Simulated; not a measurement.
Input structure:

```cif
data_structure
_symmetry_space_group_name_H-M 'F -4 3 m'
_symmetry_Int_Tables_number 216
_cell_length_a 5.6664
_cell_length_b 5.6664
_cell_length_c 5.6664
_cell_angle_alpha 90.000
_cell_angle_beta 90.000
_cell_angle_gamma 90.000
_cell_volume 181.94
loop_
_atom_site_label
_atom_site_type_symbol
_atom_site_symmetry_multiplicity
_atom_site_Wyckoff_symbol
_atom_site_fract_x
_atom_site_fract_y
_atom_site_fract_z
_atom_site_occupancy
Ga1 Ga 4 a 0.00000 0.00000 0.00000 1
As1 As 4 d 0.25000 0.25000 0.75000 1
```

### Interpret the file: composition, symmetry and coordination.

Its composition is GaAs. The lattice is face-centred cubic and the space group F-43m (No. 216). In terms of structure types, this is zinc blende (sphalerite type). One cell contains 4 Ga, 4 As, 8 atoms in all. The polyhedra are GaAs4 tetrahedra; they share corners. About every Ga there are four As in a tetrahedral arrangement at 2.45 Å. Each As atom has four Ga in a tetrahedral arrangement at 2.45 Å around it. The bonds build a three-dimensional framework.

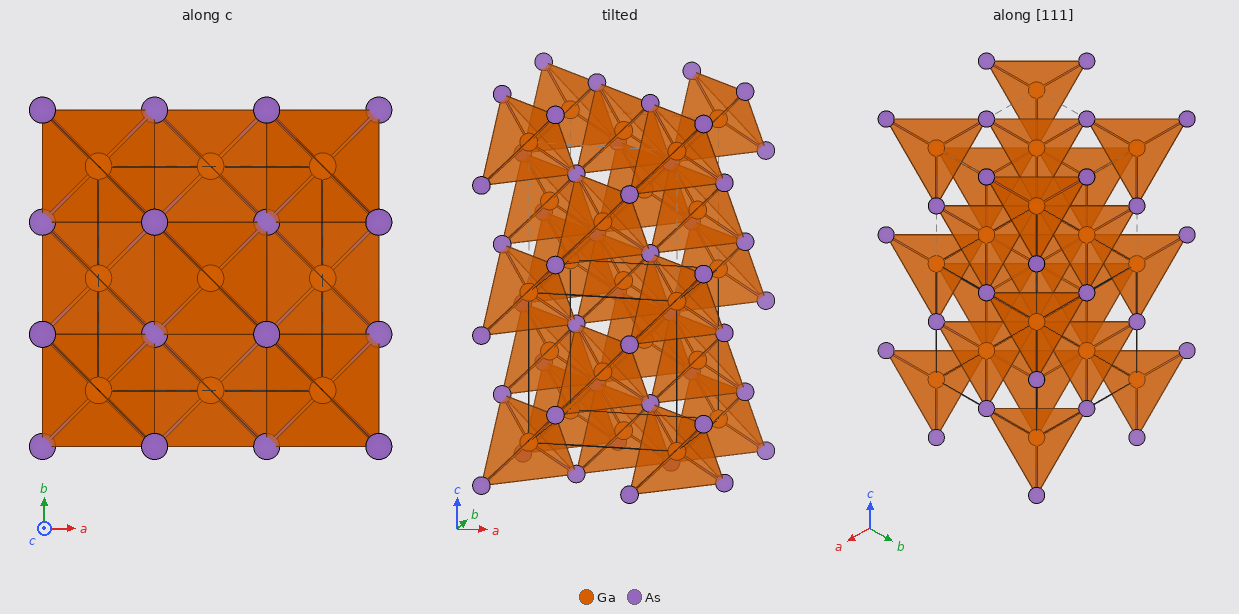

Polyhedral drawing of the structure, looking along the c axis, slightly off an axis and along [111]. Solid lines give the conventional unit cell, repeated here 1×1×2 times. Some atoms of the next cells are drawn as well. Colours: gallium orange, arsenic purple.

Origin of the cell: a structure as deposited in the Crystallography Open Database. Earlier steps of the study may have refined or changed the cell and positions. The program was used for an electronic-structure calculation on it.
